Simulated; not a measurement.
**F: a failed or faulty run and its cure**

System: F (C2/m, 4 atoms in the cell).
Method of the first run: DFT, PBE, plane waves, PAW, no spin polarisation.

The structure derives from a Materials Project entry. Some settings of this run were made unusual or wrong on purpose. The geometry comes from this level: r2scan-rvv10. Text and figures count atoms from 1; the logs count them from 0 in places.

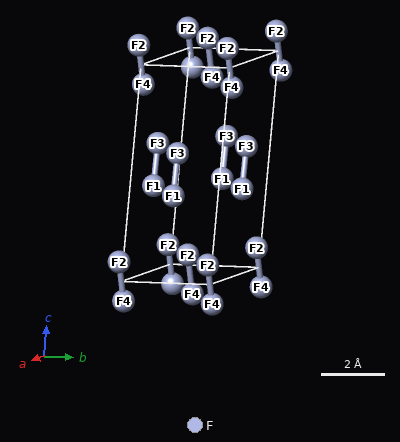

The input geometry (ball-and-stick view of the cell 2 times as large as that of the calculation, set on its symmetry axes, seen slightly off an axis; atoms are numbered from 1 in the order of the input). An atom can appear more than once, as a periodic image.

### Input, the first run
```yaml
crystal:
  lattice:
    - [2.6008784203, -1.4917119192, -0.0066657971]
    - [2.6008784203, 1.4917119192, -0.0066657971]
    - [-2.0794375002, 0.0, 6.779462284]
  atoms:
    - { symbol: F, position: [0.5053995766, 0.5053995766, 0.4025797552] }
    - { symbol: F, position: [0.0852977317, 0.0852977317, 0.0971240918] }
    - { symbol: F, position: [0.4946004234, 0.4946004234, 0.5974202448] }
    - { symbol: F, position: [0.9147022683, 0.9147022683, 0.9028759082] }
kpoints:
  mp_grid: { grid: [1, 1, 8] }
hamiltonian:
  xc: pbe
scf:
  occupations: { method: fixed }
  n_extra_bands: 5
output:
  forces: true
  stress: true
  eigenvalues: true
```

Launched with:
```bash
dft run input.yaml --threads 4 --pin off --max-ram 4608MiB --backend cpu --events-out ev --progress --plain --runs-dir out
```

Hardware: 4 threads of Arm Neoverse N1, 112 GiB of memory available, shared host.

### Output, shortened to warnings, some set-up lines, iterations and results (the first run)
```
Basis set: ecut = 420 eV, 997 PW (Γ), exchange–correlation on 48×48×96 points (8 copies of the dense FFT grid, shifted against one another)
Symmetry: 4 space group operations
k-points: 5 of 8
Initial density: superposition of atomic densities (neutral atoms: chi_scale 0, normalization atom), corrected by the library's trained network
[...]
SCF iter   1: F=—  HF=-3216.597896 eV  |F-HF|=—  |Δ(HF+E_count)|=         —  Δρ=4.23e-2  dr2=5.96e-1  ethr=1.77e-3  ⟨swp⟩=5.0  Hψ=399  notcnv=0  defer=15
SCF iter   2: F=—  HF=-3216.366083 eV  |F-HF|=—  |Δ(HF+E_count)|=   2.32e-1  Δρ=1.14e-2  dr2=2.37e-2  ethr=1.77e-3  ⟨swp⟩=2.0  Hψ=192  notcnv=0  defer=15
SCF iter   3: F=—  HF=-3216.360535 eV  |F-HF|=—  |Δ(HF+E_count)|=   5.55e-3  Δρ=5.20e-3  dr2=4.85e-3  ethr=8.48e-5  ⟨swp⟩=2.0  Hψ=100  notcnv=0  defer=15
SCF iter   4: F=—  HF=-3216.357797 eV  |F-HF|=—  |Δ(HF+E_count)|=   2.74e-3  Δρ=1.97e-4  dr2=8.97e-6  ethr=1.73e-5  ⟨swp⟩=2.0  Hψ=100  notcnv=0  defer=15
SCF iter   5: F=—  HF=-3216.357855 eV  |F-HF|=—  |Δ(HF+E_count)|=   5.84e-5  Δρ=5.44e-5  dr2=7.01e-7  ethr=3.20e-8  ⟨swp⟩=2.0  Hψ=160  notcnv=0  defer=15
SCF iter   6: F=-3216.357855 eV  HF=-3216.357855 eV  |F-HF|=2.56e-9  |Δ(HF+E_count)|=   1.10e-7  Δρ=1.02e-5  dr2=1.78e-8  ethr=3.57e-10  ⟨swp⟩=8.4  Hψ=437  notcnv=0
SCF 1 converged in 6 iterations: F = -3216.357855 eV  dr2 = 1.78e-8
SCF converged after 6 iterations
Free energy (F): -3216.357855 eV
Harris-Foulkes:  -3216.357855 eV  (|F-HF|=2.56e-9)
Internal energy: -3216.357855 eV  (E = F + TS)
E sigma→0 (E₀):  -3216.357855 eV
Fermi energy:    -1.174224 eV
--- Per-component energies (eV) ---
  E_band       = -264.953946
  E_kinetic    = 824.556266
  E_local      = -2640.371640  (includes V_loc(G=0)·N_el)
  E_nonlocal   = 299.107509
  E_hartree    = 957.856528
  E_xc         = -313.573694
  E_vxc        = -401.700697  (∫ρ·V_xc dr)
  E_paw        = -800.936474  (= ΣΔE_a)
  E_vpaw       = -262.266108  (= ΣTr[D̂ρ^β])
  E_aug_tail   = 0.008647  (compensation charges beyond the density's cutoff)
  E_ewald      = -1543.004997
  E_smearing   = -0.000000  (= −TS)
  E_closure    = 0.000000  (closes the sum)
  Σ components = -3216.357855   (vs F -3216.357855, Δ=0.00e0)
--- Forces (eV/Å), atoms counted from 1 ---
  atom   1  F      1.03733725     0.00000000     1.47156084
  atom   2  F      1.03772620    -0.00000000    -1.50782266
  atom   3  F     -1.03733725    -0.00000000    -1.47156084
  atom   4  F     -1.03772620     0.00000000     1.50782266
  max |Σ_I F_I| component: 2.22e-16 eV/Å
--- Stress (GPa, compression-positive) ---
       54.288071      -0.000000      -0.010380
       -0.000000      53.944536       0.000000
       -0.010383       0.000000      -7.900360
  P = ⅓ Tr σ = 33.4441 GPa (334.441 kbar)
```

What should be changed in this input?

Some settings of this run were drawn to be unusual or wrong. It converged; results that depend on the unusual settings are not reference values. The mesh needn't hold the band edges, so the true gap of this method can differ.

A run of the same system that converges differs from this input as follows (lines with − go, lines with + come):
```diff
-  mp_grid: { grid: [1, 1, 8] }
+  mp_grid: { grid: [6, 6, 4] }
```

### Output, shortened to warnings, some set-up lines, iterations and results (the second run)
```
Basis set: ecut = 420 eV, 997 PW (Γ), exchange–correlation on 48×48×96 points (8 copies of the dense FFT grid, shifted against one another)
Symmetry: 4 space group operations
k-points: 47 of 144
Initial density: superposition of atomic densities (neutral atoms: chi_scale 0, normalization atom), corrected by the library's trained network
[...]
SCF iter   1: F=—  HF=-3222.295816 eV  |F-HF|=—  |Δ(HF+E_count)|=         —  Δρ=3.75e-3  dr2=2.02e-3  ethr=1.77e-3  ⟨swp⟩=4.9  Hψ=3594  notcnv=0  defer=141
SCF iter   2: F=—  HF=-3222.297064 eV  |F-HF|=—  |Δ(HF+E_count)|=   1.25e-3  Δρ=1.68e-3  dr2=3.23e-4  ethr=7.22e-6  ⟨swp⟩=3.0  Hψ=1884  notcnv=0  defer=141
SCF iter   3: F=—  HF=-3222.297649 eV  |F-HF|=—  |Δ(HF+E_count)|=   5.85e-4  Δρ=4.41e-4  dr2=4.54e-5  ethr=1.15e-6  ⟨swp⟩=2.1  Hψ=1476  notcnv=0  defer=141
SCF iter   4: F=—  HF=-3222.297707 eV  |F-HF|=—  |Δ(HF+E_count)|=   5.81e-5  Δρ=8.47e-5  dr2=1.03e-6  ethr=1.62e-7  ⟨swp⟩=2.0  Hψ=1337  notcnv=0  defer=133
SCF iter   5: F=-3222.297710 eV  HF=-3222.297710 eV  |F-HF|=3.01e-7  |Δ(HF+E_count)|=   3.00e-6  Δρ=2.60e-5  dr2=7.78e-8  ethr=3.69e-9  ⟨swp⟩=2.0  Hψ=1378  notcnv=0  defer=138
SCF iter   6: F=-3222.297710 eV  HF=-3222.297710 eV  |F-HF|=1.38e-8  |Δ(HF+E_count)|=   3.12e-7  Δρ=6.13e-6  dr2=5.55e-9  ethr=2.78e-10  ⟨swp⟩=6.9  Hψ=4258  notcnv=0
SCF 1 converged in 6 iterations: F = -3222.297710 eV  dr2 = 5.55e-9
SCF converged after 6 iterations
Free energy (F): -3222.297710 eV
Harris-Foulkes:  -3222.297710 eV  (|F-HF|=1.38e-8)
Internal energy: -3222.297710 eV  (E = F + TS)
E sigma→0 (E₀):  -3222.297710 eV
Fermi energy:    -2.064683 eV
--- Per-component energies (eV) ---
  E_band       = -295.453482
  E_kinetic    = 809.730346
  E_local      = -2605.534182  (includes V_loc(G=0)·N_el)
  E_nonlocal   = 293.762590
  E_hartree    = 932.538945
  E_xc         = -313.033900
  E_vxc        = -400.923560  (∫ρ·V_xc dr)
  E_paw        = -796.764895  (= ΣΔE_a)
  E_vpaw       = -257.577426  (= ΣTr[D̂ρ^β])
  E_aug_tail   = 0.008384  (compensation charges beyond the density's cutoff)
  E_ewald      = -1543.004997
  E_smearing   = -0.000000  (= −TS)
  E_closure    = 0.000000  (closes the sum)
  Σ components = -3222.297710   (vs F -3222.297710, Δ=0.00e0)
--- Forces (eV/Å), atoms counted from 1 ---
  atom   1  F      0.18337935    -0.00000000    -0.55155856
  atom   2  F      0.18850989     0.00000000     0.55959489
  atom   3  F     -0.18337935     0.00000000     0.55155856
  atom   4  F     -0.18850989    -0.00000000    -0.55959489
  max |Σ_I F_I| component: 1.11e-16 eV/Å
--- Stress (GPa, compression-positive) ---
        3.714685       0.000000       0.047995
        0.000000       2.965701       0.000000
        0.048011       0.000000       6.972782
  P = ⅓ Tr σ = 4.5511 GPa (45.511 kbar)
```

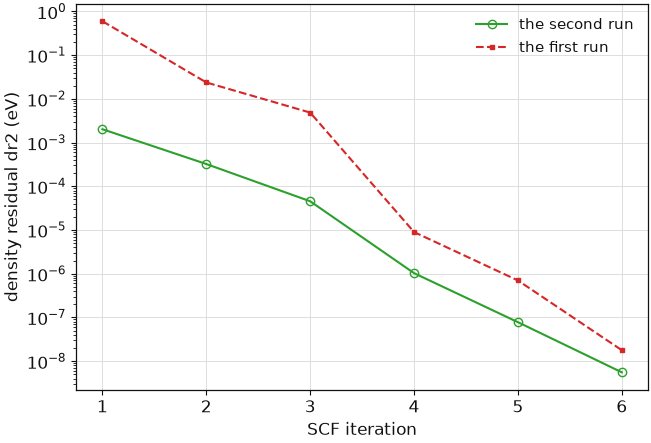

Convergence of the two runs: density residual dr2 against the SCF iteration. The second run takes 6 iterations in all, and the first run takes 6.

### The two runs side by side

| quantity | the first run | the second run |
| --- | --- | --- |
| outcome | converged | converged |
| free energy per atom (eV) | −804.0895 | −805.5744 |
| gap on the mesh (eV) | 2.66 | 2.68 |
| pressure (GPa) | 33.44 | 4.55 |
| largest force (eV/Å) | 1.830 | 0.590 |
| SCF iterations | 6 | 6 |
| irreducible k-points | 5 | 47 |
| plane waves at Γ | 997 | 997 |

The free energy of the second run is 1485.0 meV per atom lower, which measures how much it depends on this numerical setting. The pressure goes from 33.44 to 4.55 GPa. The largest force goes from 1.830 to 0.590 eV/Å. The number of SCF iterations is the same. The irreducible k-points go from 5 to 47.

Cost: of two timed runs behind this (inputs of 4 atoms), the shorter took 0.37 s of wall time and the longer 1.1 s, on 4 threads of Arm Neoverse N1. Among them: PBE single point, 1.1 s. The machines were shared, and the program was a development build.
